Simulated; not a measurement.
**LiFeF$_{3}$: density, localisation and related maps**

```
CELL_PARAMETERS angstrom
0.00000 -3.64133 3.64133
-3.64133 3.64133 0.00000
-3.64133 -3.64133 -3.64133
ATOMIC_POSITIONS crystal
Fe 0.33333 0.66667 0.33333
Fe 0.00000 0.00000 0.00000
Fe 0.66667 0.33333 0.66667
Li 0.66667 0.33333 0.16667
Li 0.33333 0.66667 0.83333
Li 0.00000 0.00000 0.50000
F 0.83333 0.66667 0.33333
F 0.50000 0.00000 0.00000
F 0.16667 0.33333 0.66667
F 0.33333 0.16667 0.33333
F 0.00000 0.50000 0.00000
F 0.66667 0.83333 0.66667
F 0.50000 0.50000 0.00000
F 0.16667 0.83333 0.66667
F 0.83333 0.16667 0.33333
```

Space group Pm-3m; a cell that goes back to a database of computed crystals (as listed there, or changed since), not necessarily the ambient phase; spin-polarised.

Theory: DFT PBE, scalar-relativistic, plane waves, PAW.

The density is the valence pseudo-density of a PAW calculation; it isn't the true density close to the nuclei.

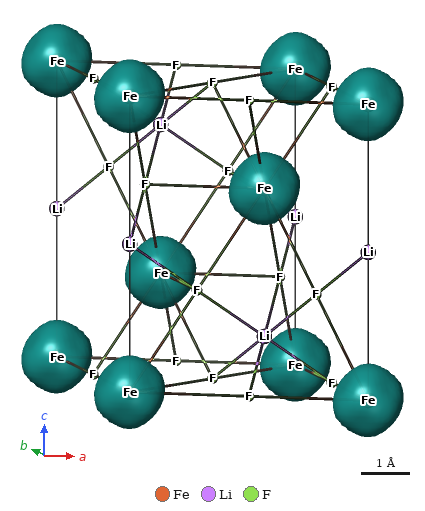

Figure 1. Isosurfaces of the spin density (up minus down) at +0.5 (teal) and −0.5 e/Å³ (pink), seen slightly off an axis. Sticks mark near contacts.

Question: Describe the spin distribution.

Answer: The largest spin moments sit on Fe: +3.7 μB (×3) in one cell of 15 atoms, with smaller moments on F (up to +0.06 μB): parallel moments (a ferromagnetic arrangement) in this solution. The cell of the calculation (15 atoms) carries 12.0 μB of net spin moment. Only one sign reaches the isovalue.

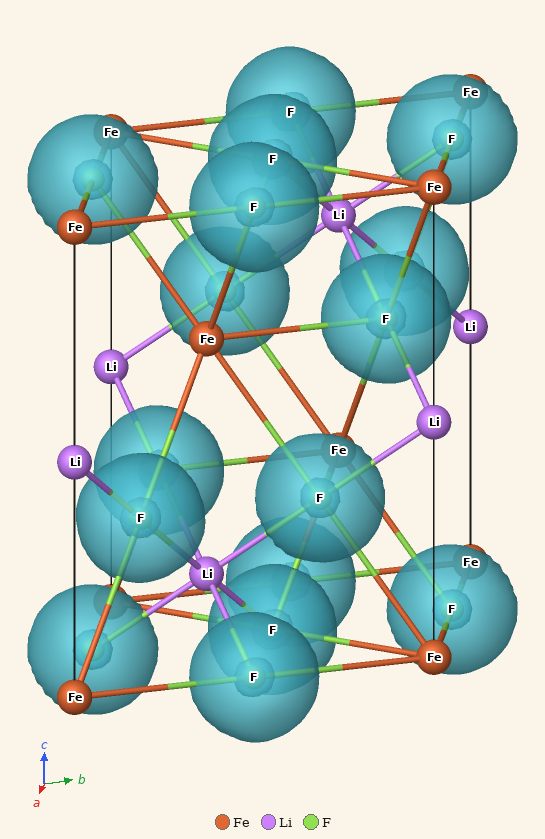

Figure 2. Isosurface of the electron localisation function at 0.65 (cyan), seen at an oblique angle. Only the valence region is drawn (cores and ρ < 0.01 e/Å³ removed). Sticks mark near contacts.

Question: Where are the electrons localised?

Answer: The surface consists of nine regions wrapped around F (the valence shell of each), counted in one cell of 15 atoms. Regions shared between cells count once. Along the contacts the grid gives the following. Li–F (1.82 Å): the ELF peaks at about 0.85 in the valence shell of F, 0.5 Å from its nucleus, and is about 0.45 at the midpoint. Fe–F (2.57 Å): the ELF is about 0.05 at the midpoint; no localised pair shows between them.

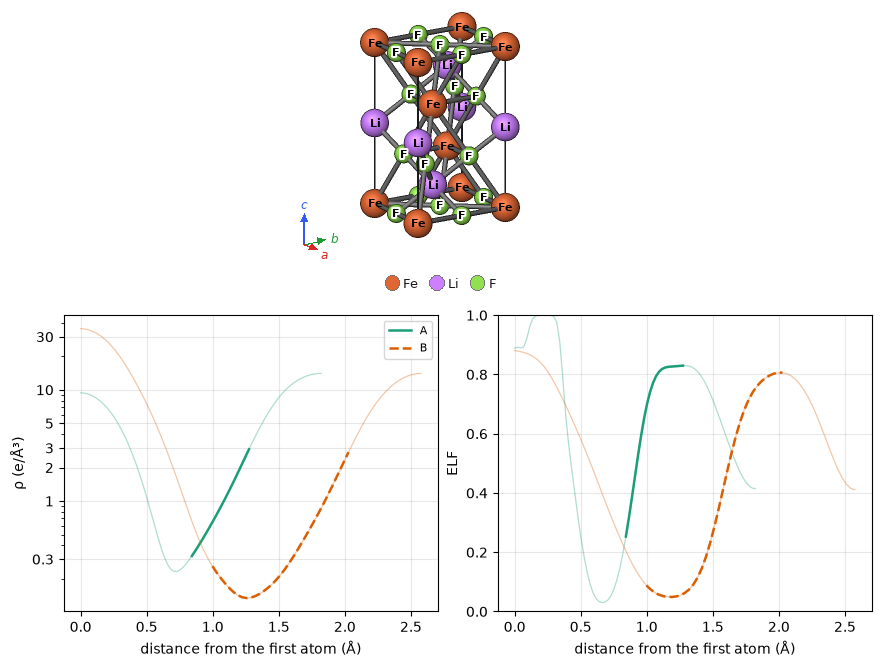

Figure 3. Valence electron density and ELF along straight lines between neighbouring atoms. Thin, pale parts lie inside the atomic spheres. The structure is drawn too.

Question: Which curve belongs to which contact (Fe–F and Li–F)? The first atom named is at distance zero.

Answer: Curve A: Li–F (1.82 Å): ρ at the midpoint is about 0.43 e/Å³; the ELF peaks at about 0.85 in the valence shell of F, 0.5 Å from its nucleus, and is about 0.45 at the midpoint. Curve B: Fe–F (2.57 Å): ρ is about 0.14 e/Å³ halfway; the ELF is about 0.05 at the midpoint; no localised pair shows between them.

Question: Metal or insulator at this level of theory?

Answer: It has no gap at the Fermi level in this calculation; for some compounds with open d or f shells that is a failure of the functional, or of the magnetic order tried, and not a property.

The PBE cell relaxation behind this (15 atoms in its input) needed 2.6 min on 2 threads of Intel Xeon Platinum 8375C (Ice Lake), with a peak memory of 1.7 GiB. Launch command: `dft run input.yaml --threads 2 --pin off --max-ram 5120MiB --backend cpu --events-out ev --progress --plain --runs-dir out`. The host was shared, so the time is rough. The program was a development build.
